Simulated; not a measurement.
# CuRhO2: elastic constants, part 2 of 4

Aim: for CuRhO2, relax the cell, tighten the relaxation for response calculations and get the elastic tensor.

DFT PBE+U, scalar-relativistic, plane waves, PAW. Earlier steps stand in the parts before.

## (3) Coarse relaxation

Contents of input.yaml:

```yaml
crystal:
  lattice:
    - [1.5375, 0.8876760389, 5.7216666667]
    - [-1.5375, 0.8876760389, 5.7216666667]
    - [0.0, -1.7753520778, 5.7216666667]
  atoms:
    - { symbol: Cu, position: [0.0, 0.0, 0.0] }
    - { symbol: Rh, position: [0.5, 0.5, 0.5] }
    - { symbol: O, position: [0.111, 0.111, 0.111] }
    - { symbol: O, position: [0.889, 0.889, 0.889] }
basis:
  ecutwfc: 420
kpoints:
  mp_grid: { grid: [9, 9, 9] }
hamiltonian:
  xc: pbe
  hubbard: { sites: [{ species: Cu, l: d, u_eff: 4.0 }] }
scf:
  occupations: { method: gaussian, width: 0.1 }
output:
  forces: true
  stress: true
  eigenvalues: true
relax:
  adjacent_minimum: "off"
  f_tol: 0.05
  max_steps: 80
  cell: { stress_tol: 0.5 }
```

Launch:

```
$ dft run input.yaml --threads 2 --pin off --max-ram 5120MiB --backend cpu --events-out ev --progress --plain --runs-dir out
```

Output:

```text
Warning: RAYON_NUM_THREADS=2 ignored (pool sized by the plan → 2); use --threads N
basis.fft_grid_basis auto: the FFT boxes are laid along the combinations [[1, 0, -1], [0, 1, -1], [0, 0, 1]] of the cell's own vectors, 3.075, 3.075 and 5.991 Å long. The dense box has 24×24×45 points. Along the cell's own vectors, as sized, it would have 45×45×45, 3.52 times as many. Of the 12 symmetry operations that the crystal satisfies within crystal.symmetry.tolerance (time reversal apart; of a slab, those that keep its plane) the dense box along the cell's own vectors carries 12, and the one as laid loses 8 of those. basis.fft_grid_basis: typed keeps the cell's own vectors: state it where this run's energies or levels are differenced outside the engine with another run's, or held beside a run that keeps those vectors.
Cu: projections on atomic orbitals take those of the free atom [Ne] 3s2 3p6 3d10 4s1, of charge +0.00 (hamiltonian.pseudopotentials.projection_atoms); the dataset's partial waves leave at most 2.0e-6 of an orbital's norm unspanned inside its sphere
Rh: projections on atomic orbitals take those of the free atom [Ar 3d10] 4s2 4p6 4d8 5s1, of charge +0.00 (hamiltonian.pseudopotentials.projection_atoms); the dataset's partial waves leave at most 8.9e-6 of an orbital's norm unspanned inside its sphere
O: projections on atomic orbitals take those of the free atom [He] 2s2 2p4, of charge +0.00 (hamiltonian.pseudopotentials.projection_atoms); the dataset's partial waves leave at most 1.9e-8 of an orbital's norm unspanned inside its sphere
Engine: dft, x86_64-unknown-linux-gnu
Pseudopotentials: kind: paw
Pseudopotential: Cu, paw, valence charge 19, recommended cutoff 420 eV (normal), Cu.paw
Pseudopotential: Rh, paw, valence charge 17, recommended cutoff 420 eV (normal), Rh.paw
Pseudopotential: O, paw, valence charge 6, recommended cutoff 420 eV (normal), O.paw
Functional definition: PBE
  parameter kappa = 0.804
  parameter beta = 0.06672455060314922
  exchange = pbe_x(kappa = kappa, mu = beta*pi^2/3)
  correlation = pbe_c(beta = beta)
Crystal: 4 atoms, lattice volume = 46.854 Å³
Basis set: ecut = 420 eV, 919 PW (Γ), FFT grids on a1−a3, a2−a3, a3, exchange–correlation on 48×48×90 points (8 copies of the dense FFT grid, shifted against one another)
Bands: 29, of which v1, the nominal top of the filled ones, is band 24 counted from 1 (23 counted from 0)
Symmetry: 12 space group operations
Space group: R-3m (ITA 166), of the structure as read, at distance tolerance 3.6e-5 Å
k-points: 85 of 729
Non-local potential: Cu, projectors of the file, l = 0: 3, l = 1: 2, l = 2: 3, l = 3: 1
Non-local potential: Rh, projectors of the file, l = 0: 3, l = 1: 2, l = 2: 2, l = 3: 1
Non-local potential: O, projectors of the file, l = 0: 2, l = 1: 2, l = 2: 1
PAW form: soft (Blöchl's): semilocal exchange-correlation on the pseudo side does not see the compensation charge
PAW one-centre angular grid: Cu, 590 points (default); XC on 64 Gauss nodes
PAW one-centre angular grid: Rh, 590 points (default); XC on 64 Gauss nodes
PAW one-centre angular grid: O, 110 points (default); XC on 64 Gauss nodes
Initial density: superposition of atomic densities (chi_scale 0.1, normalization cell, long waves of neutral atoms under a Hubbard term (reshape's long-wave potential 0.57 eV rms, cloud 2.08 Å wide))
Initial wavefunctions: pseudopotential atomic-orbital guess
Functional: x = pbe(κ = 0.804, μ = 0.2195149727645171), c = pbe(β = 0.06672455060314922)
SCF iter   1: F=—  HF=-14161.251801 eV  |F-HF|=—  |Δ(HF+E_count)|=         —  Δρ=1.51e-1  dr2=1.07e1  ethr=3.10e-3  ⟨swp⟩=5.3  Hψ=8834  notcnv=0
preconditioner: auto → Kerker (q_TF=auto, 2.739 Å⁻¹)  [metal: Δε(μ)=0.008 eV  Ē_g=11.085 eV  σ=0.100 eV  W_gap=0.05  n_scr=16 (ndim 8)  ℏωp=30.7 eV  f_vac=0.002  D(μ)=1.77/eV (n_scr^D=16)]
SCF iter   2: F=—  HF=-14160.172396 eV  |F-HF|=—  |Δ(HF+E_count)|=    1.08e0  Δρ=8.65e-2  dr2=1.18e0  ethr=3.10e-3  ⟨swp⟩=2.8  Hψ=5719  notcnv=0  defer=49
preconditioner: auto → none  [insulator: Δε(μ)=0.560 eV  Ē_g=10.368 eV  σ=0.100 eV  W_gap=1.00  n_scr=16 (ndim 8)  ℏωp=30.7 eV  f_vac=0.008  D(μ)=0.00/eV (n_scr^D=0)  ε∞_Penn≈9.8]
SCF iter   3: F=—  HF=-14159.854812 eV  |F-HF|=—  |Δ(HF+E_count)|=   3.18e-1  Δρ=4.38e-2  dr2=5.40e-1  ethr=2.46e-3  ⟨swp⟩=2.0  Hψ=5529  notcnv=0  defer=82
SCF iter   4: F=—  HF=-14159.779547 eV  |F-HF|=—  |Δ(HF+E_count)|=   7.53e-2  Δρ=3.16e-2  dr2=1.09e-1  ethr=1.13e-3  ⟨swp⟩=2.2  Hψ=4260  notcnv=0  defer=83
SCF iter   5: F=—  HF=-14159.823305 eV  |F-HF|=—  |Δ(HF+E_count)|=   4.38e-2  Δρ=1.66e-2  dr2=9.09e-2  ethr=2.27e-4  ⟨swp⟩=2.0  Hψ=4077  notcnv=0  defer=83
SCF iter   6: F=—  HF=-14159.813356 eV  |F-HF|=—  |Δ(HF+E_count)|=   9.95e-3  Δρ=6.08e-3  dr2=9.85e-3  ethr=1.89e-4  ⟨swp⟩=2.6  Hψ=4534  notcnv=0  defer=82
SCF iter   7: F=—  HF=-14159.814170 eV  |F-HF|=—  |Δ(HF+E_count)|=   8.13e-4  Δρ=2.43e-3  dr2=2.28e-3  ethr=2.05e-5  ⟨swp⟩=2.0  Hψ=2701  notcnv=0  defer=82
SCF iter   8: F=—  HF=-14159.813932 eV  |F-HF|=—  |Δ(HF+E_count)|=   2.37e-4  Δρ=4.46e-4  dr2=2.11e-4  ethr=4.75e-6  ⟨swp⟩=2.0  Hψ=2747  notcnv=0  defer=82
SCF iter   9: F=—  HF=-14159.813883 eV  |F-HF|=—  |Δ(HF+E_count)|=   4.91e-5  Δρ=1.97e-4  dr2=1.88e-5  ethr=4.39e-7  ⟨swp⟩=2.0  Hψ=2870  notcnv=0  defer=82
SCF iter  10: F=—  HF=-14159.813874 eV  |F-HF|=—  |Δ(HF+E_count)|=   8.80e-6  Δρ=3.11e-5  dr2=2.58e-7  ethr=3.92e-8  ⟨swp⟩=2.0  Hψ=3247  notcnv=0  defer=82
SCF iter  11: F=-14159.813874 eV  HF=-14159.813874 eV  |F-HF|=3.27e-11  |Δ(HF+E_count)|=  8.13e-10  Δρ=2.80e-6  dr2=2.95e-9  ethr=2.08e-10  ⟨swp⟩=9.3  Hψ=10860  notcnv=0
SCF 1 converged in 11 iterations: F = -14159.813874 eV  dr2 = 2.95e-9
relax step   1: F+E_penalty+E_count = -14159.81387437 eV  Δ(F+E_penalty+E_count) = +0.000e0 eV  max|allowed force component| = 1.143e0 eV/Å  Δτ_max = 0.0000 Å  P = +7.798 GPa  Ω = 46.854 Å³  (11 SCF iters, dr2 threshold 1.00e-7 eV, accepted)
Crystal: 4 atoms, lattice volume = 48.155 Å³
Basis set: ecut = 420 eV, 943 PW (Γ), FFT grids on a1−a3, a2−a3, a3, exchange–correlation on 48×48×90 points (8 copies of the dense FFT grid, shifted against one another)
Initial density: handed on by an earlier stage of this run
Initial wavefunctions: those handed on with the density
iter 1 solved again at ethr=5.65e-5 eV; its pass at ethr=3.10e-3 eV (dr2=2.71e-2 eV) is discarded
SCF iter   1: F=—  HF=-14159.886664 eV  |F-HF|=—  |Δ(HF+E_count)|=         —  Δρ=7.00e-3  dr2=2.71e-2  ethr=5.65e-5  ⟨swp⟩=1.0  Hψ=11311  notcnv=0
preconditioner: auto → none  [insulator: Δε(μ)=0.761 eV  Ē_g=10.269 eV  σ=0.100 eV  W_gap=1.00  n_scr=16 (ndim 8)  ℏωp=30.3 eV  f_vac=0.040  D(μ)=0.00/eV (n_scr^D=0)  ε∞_Penn≈9.7]
SCF iter   2: F=—  HF=-14159.892134 eV  |F-HF|=—  |Δ(HF+E_count)|=   5.47e-3  Δρ=1.00e-2  dr2=6.05e-2  ethr=5.65e-5  ⟨swp⟩=2.2  Hψ=4239  notcnv=0  recentre
SCF iter   3: F=—  HF=-14159.881724 eV  |F-HF|=—  |Δ(HF+E_count)|=   1.04e-2  Δρ=2.30e-3  dr2=1.78e-3  ethr=5.65e-5  ⟨swp⟩=2.7  Hψ=4644  notcnv=0
SCF iter   4: F=—  HF=-14159.881584 eV  |F-HF|=—  |Δ(HF+E_count)|=   1.40e-4  Δρ=1.23e-3  dr2=3.46e-4  ethr=3.70e-6  ⟨swp⟩=2.0  Hψ=3412  notcnv=0
SCF iter   5: F=—  HF=-14159.881552 eV  |F-HF|=—  |Δ(HF+E_count)|=   3.20e-5  Δρ=4.43e-4  dr2=2.45e-5  ethr=7.20e-7  ⟨swp⟩=2.5  Hψ=3948  notcnv=0
SCF iter   6: F=—  HF=-14159.881569 eV  |F-HF|=—  |Δ(HF+E_count)|=   1.67e-5  Δρ=9.96e-5  dr2=2.22e-6  ethr=5.10e-8  ⟨swp⟩=2.7  Hψ=4318  notcnv=0
SCF iter   7: F=-14159.881570 eV  HF=-14159.881570 eV  |F-HF|=2.31e-8  |Δ(HF+E_count)|=   7.93e-7  Δρ=2.89e-5  dr2=1.32e-7  ethr=8.33e-10  ⟨swp⟩=7.4  Hψ=10387  notcnv=0
SCF 2 converged in 7 iterations: F = -14159.881570 eV  dr2 = 1.32e-7
relax step   2: F+E_penalty+E_count = -14159.88156970 eV  Δ(F+E_penalty+E_count) = -6.770e-2 eV  max|allowed force component| = 4.677e-1 eV/Å  Δτ_max = 0.0224 Å  P = +1.369 GPa  Ω = 48.155 Å³  energy of the carried Pulay correction = -4.999e-3 eV  (7 SCF iters, dr2 threshold 4.00e-7 eV, accepted)
Crystal: 4 atoms, lattice volume = 48.432 Å³
Basis set: ecut = 420 eV, 955 PW (Γ), FFT grids on a1−a3, a2−a3, a3, exchange–correlation on 48×48×90 points (8 copies of the dense FFT grid, shifted against one another)
iter 1 solved again at ethr=1.08e-5 eV; its pass at ethr=3.10e-3 eV (dr2=5.17e-3 eV) is discarded
SCF iter   1: F=—  HF=-14159.891386 eV  |F-HF|=—  |Δ(HF+E_count)|=         —  Δρ=3.60e-3  dr2=5.30e-3  ethr=1.08e-5  ⟨swp⟩=1.0  Hψ=9229  notcnv=0
preconditioner: auto → none  [insulator: Δε(μ)=0.792 eV  Ē_g=10.221 eV  σ=0.100 eV  W_gap=1.00  n_scr=16 (ndim 8)  ℏωp=30.2 eV  f_vac=0.039  D(μ)=0.00/eV (n_scr^D=0)  ε∞_Penn≈9.7]
SCF iter   2: F=—  HF=-14159.892605 eV  |F-HF|=—  |Δ(HF+E_count)|=   1.22e-3  Δρ=4.67e-3  dr2=1.23e-2  ethr=1.08e-5  ⟨swp⟩=2.0  Hψ=3654  notcnv=0  recentre
SCF iter   3: F=—  HF=-14159.890515 eV  |F-HF|=—  |Δ(HF+E_count)|=   2.09e-3  Δρ=1.49e-3  dr2=5.77e-4  ethr=1.08e-5  ⟨swp⟩=2.0  Hψ=3679  notcnv=0
SCF iter   4: F=—  HF=-14159.890457 eV  |F-HF|=—  |Δ(HF+E_count)|=   5.73e-5  Δρ=4.41e-4  dr2=4.31e-5  ethr=1.20e-6  ⟨swp⟩=2.4  Hψ=3988  notcnv=0
SCF iter   5: F=—  HF=-14159.890451 eV  |F-HF|=—  |Δ(HF+E_count)|=   6.26e-6  Δρ=2.25e-4  dr2=7.88e-6  ethr=8.97e-8  ⟨swp⟩=2.1  Hψ=3607  notcnv=0
SCF iter   6: F=—  HF=-14159.890453 eV  |F-HF|=—  |Δ(HF+E_count)|=   2.05e-6  Δρ=6.79e-5  dr2=7.11e-7  ethr=1.64e-8  ⟨swp⟩=2.5  Hψ=3699  notcnv=0
SCF iter   7: F=-14159.890454 eV  HF=-14159.890454 eV  |F-HF|=1.95e-8  |Δ(HF+E_count)|=   3.38e-7  Δρ=1.54e-5  dr2=3.30e-8  ethr=8.33e-10  ⟨swp⟩=6.5  Hψ=9590  notcnv=0
SCF 3 converged in 7 iterations: F = -14159.890454 eV  dr2 = 3.30e-8
relax step   3: F+E_penalty+E_count = -14159.89045358 eV  Δ(F+E_penalty+E_count) = -8.884e-3 eV  max|allowed force component| = 9.320e-2 eV/Å  Δτ_max = 0.0165 Å  P = -0.263 GPa  Ω = 48.432 Å³  energy of the carried Pulay correction = -6.045e-3 eV  (7 SCF iters, dr2 threshold 4.00e-7 eV, accepted)
Crystal: 4 atoms, lattice volume = 48.353 Å³
iter 1 solved again at ethr=4.11e-7 eV; its pass at ethr=3.10e-3 eV (dr2=1.97e-4 eV) is discarded
SCF iter   1: F=—  HF=-14159.891618 eV  |F-HF|=—  |Δ(HF+E_count)|=         —  Δρ=9.75e-4  dr2=1.87e-4  ethr=4.11e-7  ⟨swp⟩=3.0  Hψ=11364  notcnv=0
preconditioner: auto → none  [insulator: Δε(μ)=0.805 eV  Ē_g=10.242 eV  σ=0.100 eV  W_gap=1.00  n_scr=16 (ndim 8)  ℏωp=30.2 eV  f_vac=0.038  D(μ)=0.00/eV (n_scr^D=0)  ε∞_Penn≈9.7]
SCF iter   2: F=—  HF=-14159.891665 eV  |F-HF|=—  |Δ(HF+E_count)|=   4.77e-5  Δρ=8.39e-4  dr2=2.32e-4  ethr=3.90e-7  ⟨swp⟩=2.0  Hψ=4495  notcnv=0
SCF iter   3: F=—  HF=-14159.891611 eV  |F-HF|=—  |Δ(HF+E_count)|=   5.41e-5  Δρ=3.95e-4  dr2=2.85e-5  ethr=3.90e-7  ⟨swp⟩=2.1  Hψ=4102  notcnv=0
SCF iter   4: F=—  HF=-14159.891617 eV  |F-HF|=—  |Δ(HF+E_count)|=   5.21e-6  Δρ=2.09e-4  dr2=2.06e-5  ethr=5.94e-8  ⟨swp⟩=2.0  Hψ=3257  notcnv=0
SCF iter   5: F=-14159.891613 eV  HF=-14159.891613 eV  |F-HF|=7.11e-8  |Δ(HF+E_count)|=   3.12e-6  Δρ=3.50e-5  dr2=2.14e-7  ethr=8.33e-10  ⟨swp⟩=3.4  Hψ=9765  notcnv=0
SCF 4 converged in 5 iterations: F = -14159.891613 eV  dr2 = 2.14e-7
relax step   4: F+E_penalty+E_count = -14159.89161334 eV  Δ(F+E_penalty+E_count) = -1.160e-3 eV  max|allowed force component| = 2.893e-3 eV/Å  Δτ_max = 0.0029 Å  P = +0.030 GPa  Ω = 48.353 Å³  energy of the carried Pulay correction = -5.748e-3 eV  (5 SCF iters, dr2 threshold 4.00e-7 eV, accepted)
Initial wavefunctions: pseudopotential atomic-orbital guess (no wavefunctions were taken with the density)
iter 1 solved again at ethr=1.89e-7 eV; its pass at ethr=3.10e-3 eV (dr2=9.05e-5 eV) is discarded
SCF iter   1: F=—  HF=-14159.896582 eV  |F-HF|=—  |Δ(HF+E_count)|=         —  Δρ=6.24e-4  dr2=1.07e-5  ethr=1.89e-7  ⟨swp⟩=3.0  Hψ=15794  notcnv=0
preconditioner: auto → none  [insulator: Δε(μ)=0.804 eV  Ē_g=10.244 eV  σ=0.100 eV  W_gap=1.00  n_scr=16 (ndim 8)  ℏωp=30.2 eV  f_vac=0.039  D(μ)=0.00/eV (n_scr^D=0)  ε∞_Penn≈9.7]
SCF iter   2: F=—  HF=-14159.897810 eV  |F-HF|=—  |Δ(HF+E_count)|=   1.23e-3  Δρ=3.24e-4  dr2=8.83e-6  ethr=2.24e-8  ⟨swp⟩=2.0  Hψ=3825  notcnv=0
SCF iter   3: F=—  HF=-14159.898071 eV  |F-HF|=—  |Δ(HF+E_count)|=   2.61e-4  Δρ=2.09e-4  dr2=5.98e-6  ethr=1.84e-8  ⟨swp⟩=2.0  Hψ=3660  notcnv=0
SCF iter   4: F=—  HF=-14159.898205 eV  |F-HF|=—  |Δ(HF+E_count)|=   1.34e-4  Δρ=4.86e-5  dr2=5.31e-7  ethr=1.25e-8  ⟨swp⟩=2.3  Hψ=3762  notcnv=0
SCF iter   5: F=—  HF=-14159.898210 eV  |F-HF|=—  |Δ(HF+E_count)|=   5.16e-6  Δρ=1.99e-5  dr2=4.27e-8  ethr=1.11e-9  ⟨swp⟩=2.0  Hψ=3055  notcnv=0
SCF iter   6: F=—  HF=-14159.898211 eV  |F-HF|=—  |Δ(HF+E_count)|=   8.14e-7  Δρ=9.18e-6  dr2=7.90e-9  ethr=8.91e-11  ⟨swp⟩=2.1  Hψ=4049  notcnv=0
SCF iter   7: F=-14159.898211 eV  HF=-14159.898211 eV  |F-HF|=2.28e-8  |Δ(HF+E_count)|=   2.28e-7  Δρ=3.18e-6  dr2=1.13e-9  ethr=8.33e-12  ⟨swp⟩=4.0  Hψ=7741  notcnv=0
SCF 5 converged in 7 iterations: F = -14159.898211 eV  dr2 = 1.13e-9
relax step   5: F+E_penalty+E_count = -14159.89821119 eV  Δ(F+E_penalty+E_count) = -6.598e-3 eV  max|allowed force component| = 3.513e-3 eV/Å  Δτ_max = 0.0000 Å  P = +0.222 GPa  Ω = 48.353 Å³  stress off target by 2.69e-1 GPa  SCF on the basis re-selected at this cell (its energy is not comparable with the rows above)  (7 SCF iters)
basis re-selected at this cell: Δ(F+E_penalty+E_count) = -6.598e-3 eV, ΔP = +0.192 GPa vs the last step (what re-selecting the basis moved, of the pressure what is left beyond the Pulay correction that the steps carried, after the strain that the cell walked since its last selection, with what the two solves' SCF thresholds leave and, on support functions, any second-order correction that the steps lacked; it is no measure of the basis error at this ecutwfc). This SCF's stress stands 2.69e-1 GPa from its target on what of the cell is left free (relax.cell.stress_tol is 5.00e-1 GPa) and its largest allowed force component is 3.51e-3 eV/Å (relax.f_tol is 5.00e-2 eV/Å): within both
SCF converged after 7 iterations
Free energy (F): -14159.898211 eV
Harris-Foulkes:  -14159.898211 eV  (|F-HF|=2.28e-8)
Internal energy: -14159.898211 eV  (E = F + TS)
E sigma→0 (E₀):  -14159.898211 eV
Fermi energy:    12.084976 eV
--- Per-component energies (eV) ---
  E_band       = -679.111114
  E_kinetic    = 1219.617620
  E_local      = -7594.990909  (includes V_loc(G=0)·N_el)
  E_nonlocal   = 852.168086
  E_hartree    = 3123.772639
  E_xc         = -454.359027
  E_vxc        = -576.214694  (∫ρ·V_xc dr)
  E_hubbard    = 0.485597  (on-site DFT+U / exact-exchange correction)
  E_vhub       = -18.495516  (the Hubbard potential's part of the band-sum identity)
  E_paw        = -5573.926675  (= ΣΔE_a)
  E_vpaw       = -808.749417  (= ΣTr[D̂ρ^β])
  E_aug_tail   = 0.006180  (compensation charges beyond the density's cutoff)
  E_ewald      = -5732.671723
  E_smearing   = -0.000000  (= −TS)
  E_closure    = 0.000000  (closes the sum)
  Σ components = -14159.898211   (vs F -14159.898211, Δ=0.00e0)
--- Forces (eV/Å), atoms counted from 1 ---
  atom   1  Cu    -0.00000000     0.00000000    -0.00000000
  atom   2  Rh    -0.00000000     0.00000000     0.00000000
  atom   3  O      0.00000000     0.00000000     0.00351284
  atom   4  O     -0.00000000    -0.00000000    -0.00351284
  max |Σ_I F_I| component: 1.30e-18 eV/Å
--- Stress (GPa, compression-positive) ---
        0.269488      -0.000000      -0.000000
       -0.000000       0.269488      -0.000000
       -0.000000      -0.000000       0.127148
  P = ⅓ Tr σ = 0.2220 GPa (2.220 kbar)
--- Band table (eV; the first three rows and the last of 85) ---
  k-point 0: bands = ["-99.2599", "-66.7784", "-56.7476", "-56.6218", "-56.6218", "-34.6810", "-34.6810", "-34.5537", "-8.1413", "-6.7444", "3.8723", "5.1760", "5.1760", "7.8211", "7.8891", "8.5131", "8.5131", "8.8129", "8.8129", "8.8183", "8.8183", "10.1979", "10.1979", "11.1609", "13.6401", "14.6635", "14.6635", "18.4192", "19.8229"]
  k-point 1: bands = ["-99.2598", "-66.7769", "-56.7475", "-56.6226", "-56.6220", "-34.6989", "-34.6850", "-34.5507", "-8.0355", "-6.7896", "4.0322", "5.0913", "5.2840", "7.6795", "8.0097", "8.3559", "8.3754", "8.5922", "8.6016", "8.8276", "8.8940", "10.4352", "10.5663", "11.1984", "13.8240", "14.3406", "14.5710", "18.9009", "20.0816"]
  k-point 2: bands = ["-99.2596", "-66.7733", "-56.7473", "-56.6246", "-56.6226", "-34.7440", "-34.6953", "-34.5432", "-7.7612", "-6.9013", "4.4504", "5.0040", "5.5517", "6.7750", "7.7928", "7.9756", "8.2696", "8.7299", "8.7982", "8.9916", "9.0689", "10.6670", "11.0666", "11.3055", "13.6929", "14.3015", "14.3865", "19.8599", "20.7195"]
  k-point 84: bands = ["-99.2597", "-66.7766", "-56.7475", "-56.6226", "-56.6220", "-34.6989", "-34.6850", "-34.5508", "-7.8981", "-6.9750", "4.9717", "4.9833", "5.3951", "6.6896", "7.4162", "7.6534", "8.0967", "8.4980", "8.5783", "9.4880", "9.5787", "10.4697", "10.6533", "11.6797", "13.8086", "14.3774", "15.1487", "17.1793", "21.1087"]
Occupation matrices written to <dir>
--- Relaxed structure (4 steps of the walk, 4 accepted, 1 SCFs on fresh bases) ---
  F+E_penalty+E_count = -14159.89821119 eV   max|allowed force component| = 3.513e-3 eV/Å   (the final SCF, on the basis selected at the relaxed cell)
  cell:  # Å, volume = 48.3530 Å³
    - [1.5555054613858788, 0.8980714968570699, 5.768851766444222]
    - [-1.5555054613858788, 0.8980714968570699, 5.768851766444222]
    - [8.451816252914624e-18, -1.7961429937141398, 5.768851766444222]
  atoms:
    - { symbol: Cu, position: [1.5385482682359295e-34, 2.478026289877153e-34, 4.7146492776169865e-35] }
    - { symbol: Rh, position: [0.4999999999999999, 0.4999999999999999, 0.4999999999999999] }
    - { symbol: O, position: [0.10856630685694907, 0.10856630685694907, 0.10856630685694907] }
    - { symbol: O, position: [0.8914336931430508, 0.8914336931430508, 0.8914336931430508] }
```

It took 15 s on 2 threads of an x86-64 CPU, shared host; peak memory 0.56 GiB.

The steps of the relaxation:

```csv
step,E - E(step 1) (eV/cell),largest force component (eV/Å),pressure (GPa),volume (Å³)
1,0.0000,1.1429,7.80,46.85
2,-0.0677,0.4677,1.37,48.16
3,-0.0766,0.0932,-0.26,48.43
4,-0.0777,0.0029,0.03,48.35
5,-0.0843,0.0035,0.22,48.35
```

Step 1 is the start. Step 5 repeats the geometry before it on a plane-wave basis chosen anew for that cell, so its energy need not be comparable with the rows above.

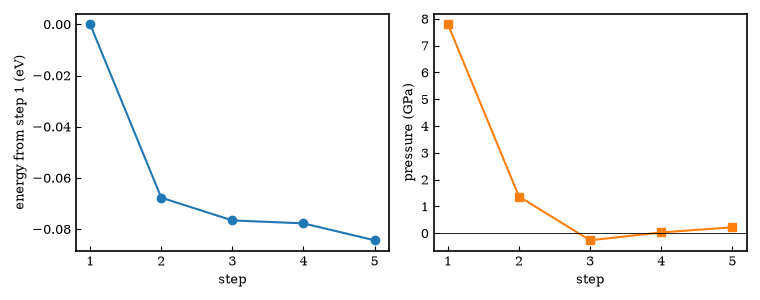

Energy and pressure along the relaxation.

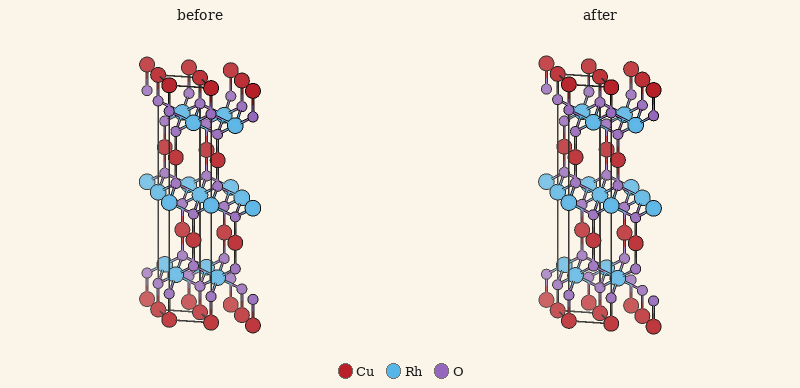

Before and after, at one scale.

Lengths and angles in the start's conventional setting:

|  | before | after | change |
| --- | --- | --- | --- |
| a (Å) | 3.075 | 3.111 | +1.2 % |
| b (Å) | 3.075 | 3.111 | +1.2 % |
| c (Å) | 17.165 | 17.307 | +0.8 % |
| volume (Å³/atom) | 11.71 | 12.09 | +3.2 % |
| shortest distance (Å) | 1.905 | 1.879 | -1.4 % |
| space group (0.01 Å) | R-3m | R-3m | same |

Forces and stress were held to the start's 12 operations: a distortion of lower symmetry was not tested.

[end of part 2 of 4]
